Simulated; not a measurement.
Single-point calculation, with input and output: Ta4N3

System: Ta4N3 (C2/m, 7 atoms in the cell).
Method: DFT r2SCAN, scalar-relativistic, plane waves, PAW, no spin polarisation.

The structure derives from a Materials Project entry. It belongs to a series of runs on one base structure; here: strain +0.0450 x Voigt [0, 0, 0, 1, 0, 0], atoms carried along. Figures and captions count atoms from 1; the log counts them from 0 in places.

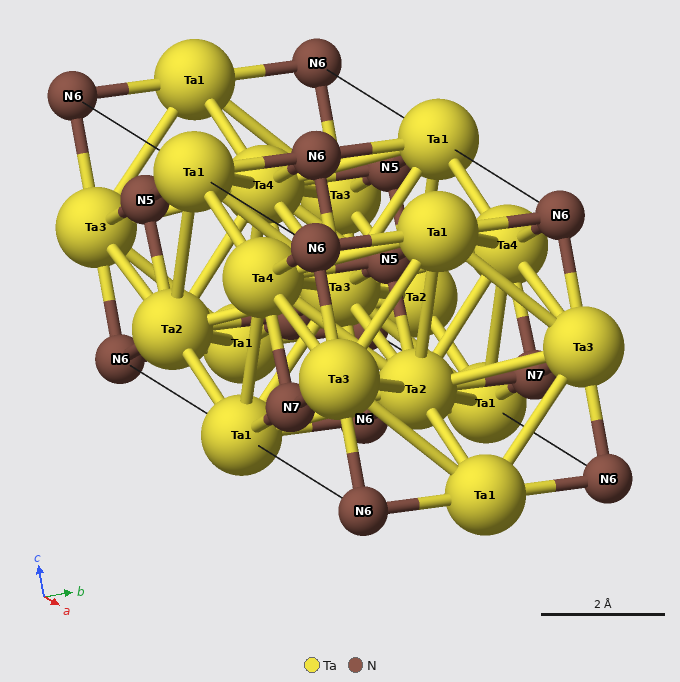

**Figure 1.** The input geometry (ball-and-stick view of the cell 2 times as large as that of the calculation, set on its symmetry axes, seen slightly off an axis; atoms are numbered from 1 in the order of the input). An atom can appear more than once, as a periodic image.

## Key numbers

```tsv
quantity	value
outcome	converged
space group (tolerance 0.01 Å)	C2/m (12)
electrons treated	67
free energy	−40939.1022 eV
Fermi energy	20.565 eV
gap on the k-point mesh	none (metallic)
pressure	0.25 GPa
largest force (length of the vector)	0.142 eV/Å
hardware	2 threads of Intel Xeon @ 2.50GHz (Skylake/Cascade Lake), 189 GiB of memory available, shared host
wall time	3.8 min (CPU time 7.5 min)
peak memory	1.7 GiB
```

Spin–orbit coupling is left out, which matters for Ta. The cell holds an odd number of electrons but the run has no spin polarisation.

## Input
```yaml
crystal:
  lattice:
    - [-2.1900881922, 2.2866118872, 4.339218983]
    - [2.1900881922, -2.0935644972, 4.2406650144]
    - [2.1900881922, 2.0935644972, -4.2406650144]
  atoms:
    - { symbol: Ta, position: [0.0, 0.5, 0.5] }
    - { symbol: Ta, position: [0.2681744161, 0.2681744161, 0.0] }
    - { symbol: Ta, position: [0.5, 0.0, 0.5] }
    - { symbol: Ta, position: [0.7318255839, 0.7318255839, 0.0] }
    - { symbol: "N", position: [0.75, 0.25, 0.5] }
    - { symbol: "N", position: [0.0, 0.0, 0.0] }
    - { symbol: "N", position: [0.25, 0.75, 0.5] }
basis:
  ecutwfc: 500
kpoints:
  mp_grid: { grid: [12, 12, 12] }
hamiltonian:
  xc: r2scan
scf:
  occupations: { method: gaussian, width: 0.15 }
output:
  forces: true
  stress: true
  eigenvalues: true
  write_density: true
  write_potential: true
  elf: true
  volumetric_format: npy
```

Command:
```bash
dft run input.yaml --threads 2 --pin off --max-ram 5120MiB --backend cpu --events-out ev --progress --plain --runs-dir out
```

## The program's output
```
Engine: dft, x86_64-unknown-linux-gnu
Pseudopotentials: kind: paw
Pseudopotential: Ta, paw, valence charge 13, recommended cutoff 500 eV (meta_gga), Ta.paw
Pseudopotential: N, paw, valence charge 5, recommended cutoff 500 eV (meta_gga), N.paw
Functional definition: r2SCAN
  parameter k0 = 0.174
  parameter k1 = 0.065
  parameter a1 = 4.9479
  exchange = r2scan_x(k0 = k0, k1 = k1, a1 = a1)
  correlation = r2scan_c
Crystal: 7 atoms, lattice volume = 82.265 Å³
Basis set: ecut = 500 eV, 2079 PW (Γ), exchange–correlation on 160×160×160 points (64 copies of the dense FFT grid, shifted against one another)
Bands: 41, of which v1, the nominal top of the filled ones, is band 34 counted from 1 (33 counted from 0)
Symmetry: 4 space group operations
Space group: C2/m (ITA 12), of the structure as read, at distance tolerance 4.3e-5 Å
k-points: 476 of 1728
Non-local potential: Ta, projectors of the file, l = 0: 3, l = 1: 2, l = 2: 2, l = 3: 1
Non-local potential: N, projectors of the file, l = 0: 2, l = 1: 2, l = 2: 1
PAW form: soft (Blöchl's): semilocal exchange-correlation on the pseudo side does not see the compensation charge
PAW frozen core: Ta, regenerated for the run's functional (the file was generated under x = pbe(κ = 0.804, μ = 0.2195149727645171), c = pbe(β = 0.06672455060314922))
PAW frozen core: N, regenerated for the run's functional (the file was generated under x = pbe(κ = 0.804, μ = 0.2195149727645171), c = pbe(β = 0.06672455060314922))
PAW one-centre angular grid: Ta, 590 points (default); XC on 160 Gauss nodes
PAW one-centre angular grid: N, 302 points (default); XC on 160 Gauss nodes
Initial density: superposition of atomic densities (neutral atoms: chi_scale 0, normalization atom), corrected by the library's trained network
Initial wavefunctions: pseudopotential atomic-orbital guess
Functional: x = r2scan, c = r2scan; τ floored in thin density (d = 2e-4 eV/Å³)
SCF iter   1: F=—  HF=-40938.881290 eV  |F-HF|=—  |Δ(HF+E_count)|=         —  Δρ=1.29e-2  dr2=1.50e-1  dr2_τ=4.14e-1  ethr=1.77e-3  ⟨swp⟩=5.3  Hψ=76252  notcnv=0
preconditioner: auto → Kerker (q_TF=auto, 2.637 Å⁻¹)  [metal: Δε(μ)=0.006 eV  Ē_g=9.418 eV  σ=0.150 eV  W_gap=0.02  n_scr=28 (ndim 8)  ℏωp=24.2 eV  f_vac=0.000  D(μ)=1.88/eV (n_scr^D=14)]
SCF iter   2: F=—  HF=-40939.095886 eV  |F-HF|=—  |Δ(HF+E_count)|=   2.15e-1  Δρ=8.83e-3  dr2=5.69e-2  dr2_τ=3.26e-3  ethr=2.24e-4  ⟨swp⟩=2.0  Hψ=31484  notcnv=0  defer=61
SCF iter   3: F=—  HF=-40939.103313 eV  |F-HF|=—  |Δ(HF+E_count)|=   7.43e-3  Δρ=3.68e-3  dr2=1.52e-2  dr2_τ=3.51e-3  ethr=8.49e-5  ⟨swp⟩=2.0  Hψ=26712  notcnv=0  defer=61
SCF iter   4: F=—  HF=-40939.102168 eV  |F-HF|=—  |Δ(HF+E_count)|=   1.15e-3  Δρ=1.01e-3  dr2=1.30e-3  dr2_τ=1.43e-4  ethr=2.26e-5  ⟨swp⟩=2.0  Hψ=25880  notcnv=0  defer=61
SCF iter   5: F=—  HF=-40939.102164 eV  |F-HF|=—  |Δ(HF+E_count)|=   3.19e-6  Δρ=3.20e-4  dr2=9.14e-5  dr2_τ=4.64e-6  ethr=1.94e-6  ⟨swp⟩=2.0  Hψ=25390  notcnv=0  defer=61
SCF iter   6: F=—  HF=-40939.102182 eV  |F-HF|=—  |Δ(HF+E_count)|=   1.74e-5  Δρ=8.63e-5  dr2=4.87e-6  dr2_τ=8.55e-7  ethr=1.36e-7  ⟨swp⟩=2.0  Hψ=31691  notcnv=0  defer=468
SCF iter   7: F=—  HF=-40939.102182 eV  |F-HF|=—  |Δ(HF+E_count)|=   2.68e-7  Δρ=2.61e-5  dr2=4.49e-7  dr2_τ=4.60e-8  ethr=7.27e-9  ⟨swp⟩=2.0  Hψ=26708  notcnv=0  defer=542
SCF iter   8: F=-40939.102182 eV  HF=-40939.102182 eV  |F-HF|=3.07e-8  |Δ(HF+E_count)|=   1.65e-7  Δρ=9.05e-6  dr2=6.55e-8  dr2_τ=8.70e-9  ethr=1.49e-10  ⟨swp⟩=15.3  Hψ=148408  notcnv=0
SCF 1 converged in 8 iterations: F = -40939.102182 eV  dr2 = 6.55e-8
  greatest PAW one-centre occupation: 0.998 electrons in one spin orbital (limit 2), on the Ta atom at site 3 (counted from 0), in its partial waves of l = 0
```

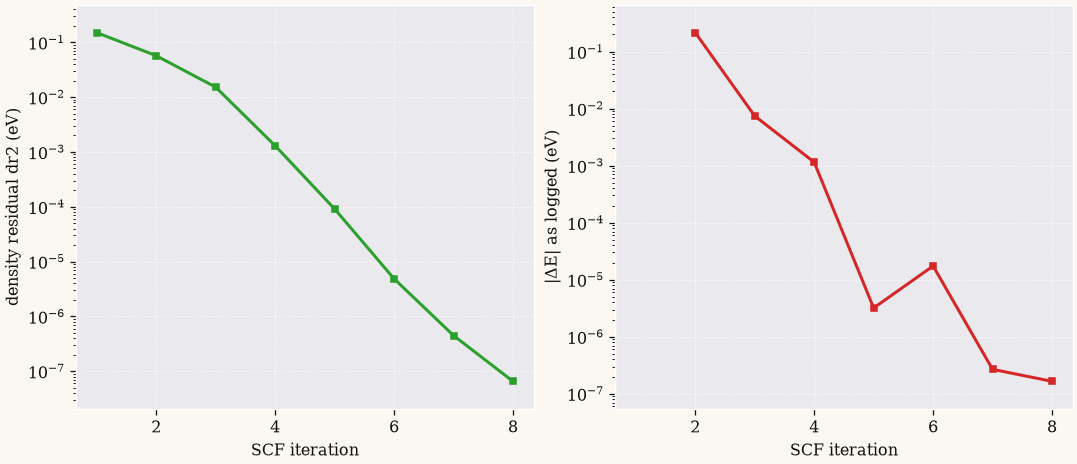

**Figure 2.** Convergence of the self-consistent field: density residual dr2 and size of the energy change against the SCF iteration. The residual falls at every step.

```
SCF converged after 8 iterations
Free energy (F): -40939.102182 eV
Harris-Foulkes:  -40939.102182 eV  (|F-HF|=3.07e-8)
Internal energy: -40939.080648 eV  (E = F + TS)
E sigma→0 (E₀):  -40939.091415 eV
Entropy (-TS):   -0.021535 eV (-3.076 meV/atom)
Fermi energy:    20.564517 eV
--- Per-component energies (eV) ---
  E_band       = -313.731636
  E_kinetic    = 1874.694833
  E_local      = -2371.542504  (includes V_loc(G=0)·N_el)
  E_nonlocal   = 193.686169
  E_hartree    = 810.863107
  E_xc         = -1002.203561
  E_vxc        = -1148.671721  (∫ρ·V_xc dr)
  E_paw        = -34079.913469  (= ΣΔE_a)
  E_vpaw       = -542.683703  (= ΣTr[D̂ρ^β])
  E_aug_tail   = 0.000361  (compensation charges beyond the density's cutoff)
  E_vtau       = 59.057699  (kinetic-family band-sum trace: ∫τ·v_τ [+ j·A + Jᵃ·Aᵃ] dr)
  E_ewald      = -6361.551768
  E_core_change = -3.113815  (= ΣΔE_core)
  E_smearing   = -0.021535  (= −TS)
  E_closure    = 0.000000  (closes the sum)
  Σ components = -40939.102182   (vs F -40939.102182, Δ=0.00e0)
--- Forces (eV/Å), atoms counted from 1 ---
  atom   1  Ta     0.00000000     0.00000000     0.00000000
  atom   2  Ta     0.00000000    -0.02896119    -0.06824464
  atom   3  Ta     0.00000000     0.00000000     0.00000000
  atom   4  Ta     0.00000000     0.02896119     0.06824464
  atom   5  N      0.00000000     0.14110941     0.01785691
  atom   6  N      0.00000000     0.00000000     0.00000000
  atom   7  N      0.00000000    -0.14110941    -0.01785691
  max |Σ_I F_I| component: 0.00e0 eV/Å
--- Stress (GPa, compression-positive) ---
        0.049686       0.000000       0.000000
        0.000000       0.551879      -5.925429
        0.000000      -5.925430       0.151298
  P = ⅓ Tr σ = 0.2510 GPa (2.510 kbar)
--- Band table (eV; the first three rows and the last of 476) ---
  k-point 0: bands = ["-50.2109", "-50.1652", "-49.7188", "-49.6807", "-16.4106", "-16.4097", "-16.3486", "-16.0918", "-16.0916", "-15.9383", "-15.9190", "-15.9096", "-15.8216", "-15.5099", "-15.1909", "-15.1893", "1.3480", "2.7648", "2.9829", "13.0892", "13.8008", "13.8447", "13.8455", "15.0130", "15.0185", "15.0764", "15.7917", "16.2195", "16.5656", "16.5882", "19.1138", "19.2261", "19.8600", "19.8678", "19.9820", "21.6174", "21.6546", "21.7092", "22.1818", "24.0091", "24.0171"]
  k-point 1: bands = ["-50.2092", "-50.1666", "-49.7179", "-49.6820", "-16.4403", "-16.3958", "-16.3196", "-16.1261", "-16.0843", "-16.0117", "-15.8917", "-15.8565", "-15.7993", "-15.5207", "-15.2122", "-15.1860", "1.4527", "2.8422", "3.0488", "12.9298", "13.4129", "13.8073", "13.9189", "14.6874", "14.9111", "15.1117", "15.7746", "16.1488", "16.2505", "16.7123", "19.1125", "19.2658", "19.6373", "19.7900", "20.4138", "21.6421", "21.6954", "22.1431", "22.3893", "23.7413", "24.3841"]
  k-point 2: bands = ["-50.2045", "-50.1702", "-49.7155", "-49.6854", "-16.5133", "-16.3527", "-16.2442", "-16.2094", "-16.1032", "-16.0643", "-15.8323", "-15.8205", "-15.7484", "-15.5527", "-15.2628", "-15.1734", "1.7478", "3.0576", "3.2335", "12.5320", "12.7048", "13.6895", "13.8664", "14.0254", "14.5881", "14.7459", "15.4263", "15.8183", "16.0121", "17.3607", "19.0366", "19.4273", "19.5968", "19.7149", "21.1132", "21.7376", "21.8743", "22.8071", "22.9578", "23.2684", "24.1526"]
  k-point 475: bands = ["-50.2051", "-50.1666", "-49.7234", "-49.6810", "-16.5172", "-16.5099", "-16.0455", "-16.0445", "-16.0191", "-15.9905", "-15.8829", "-15.8430", "-15.7984", "-15.7686", "-15.2139", "-15.2057", "2.1632", "2.3830", "2.5937", "12.2709", "14.1897", "14.2930", "14.3221", "15.2637", "15.4903", "15.5384", "16.1367", "16.1864", "16.1888", "16.4877", "16.5403", "17.0606", "17.7287", "21.2090", "21.2104", "22.3971", "23.1069", "23.3957", "23.3991", "23.9106", "23.9378"]
```

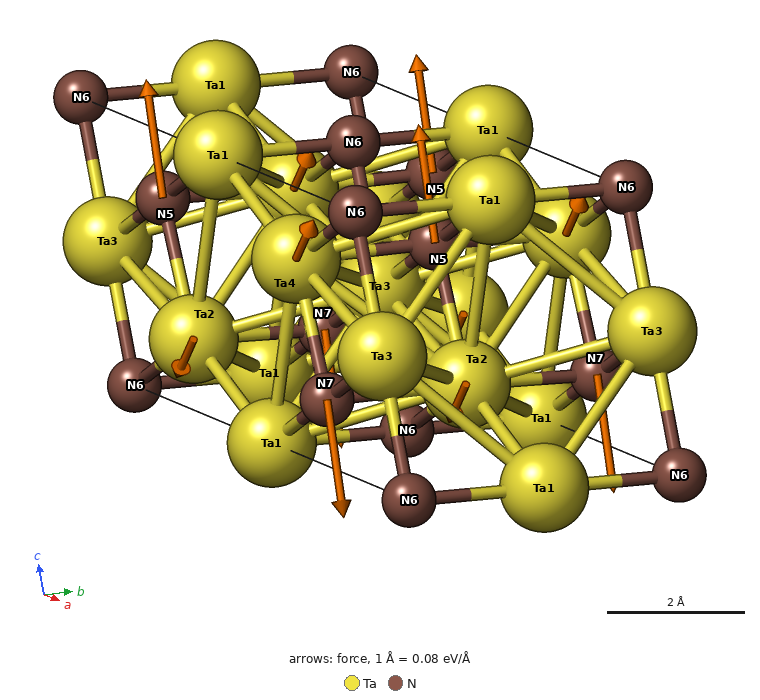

**Figure 3.** Forces on the atoms as orange arrows (ball-and-stick view of the cell 2 times as large as that of the calculation, set on its symmetry axes, seen slightly off an axis; atoms are numbered from 1 in the order of the input). The largest act on N5, N7 (0.14 eV/Å); Ta2, Ta4 (0.07 eV/Å). The geometry is not a stationary point of this energy.

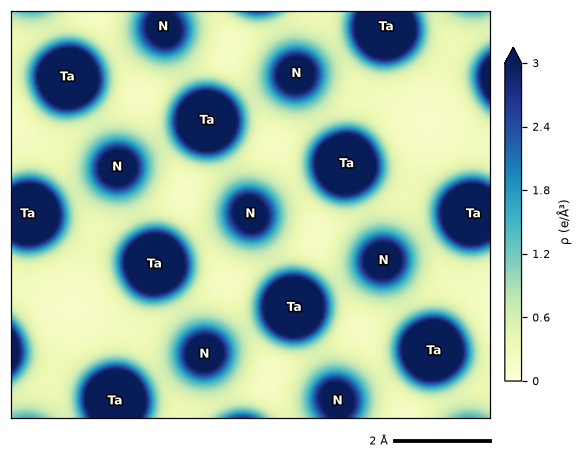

**Figure 4.** Valence electron density on the (010) plane of the conventional cell. The section cuts through Ta and N sites. Ta–N (2.15 Å): ρ is about 0.6 e/Å³ halfway. Ta–Ta (2.89 Å): the density is about 0.34 e/Å³ at the midpoint. Ta–N (2.19 Å): ρ is about 0.54 e/Å³ halfway. Ta–N (2.30 Å): ρ at the midpoint is about 0.44 e/Å³. Ta–Ta (3.02 Å): the density is about 0.28 e/Å³ at the midpoint. Away from the nuclei the density in this plane falls to 0.17 e/Å³ at its lowest. The fields are those of the smooth PAW valence density.

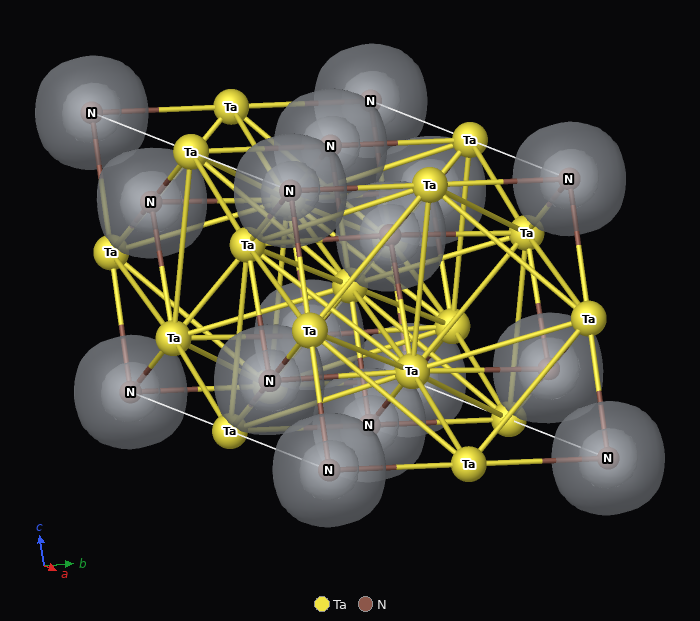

**Figure 5.** Isosurface of the electron localisation function at 0.7 (grey), seen slightly off an axis. Core shells and regions of very low density are left out. Sticks mark near contacts. The outline is the cell set on symmetry axes. Along the contacts the grid gives the following. Ta–N (2.15 Å): the ELF is about 0.15 at the midpoint; a polar contact without a shared pair, in a metal. Ta–Ta (2.89 Å): the ELF is about 0.40 at the midpoint (no shared electron pair).
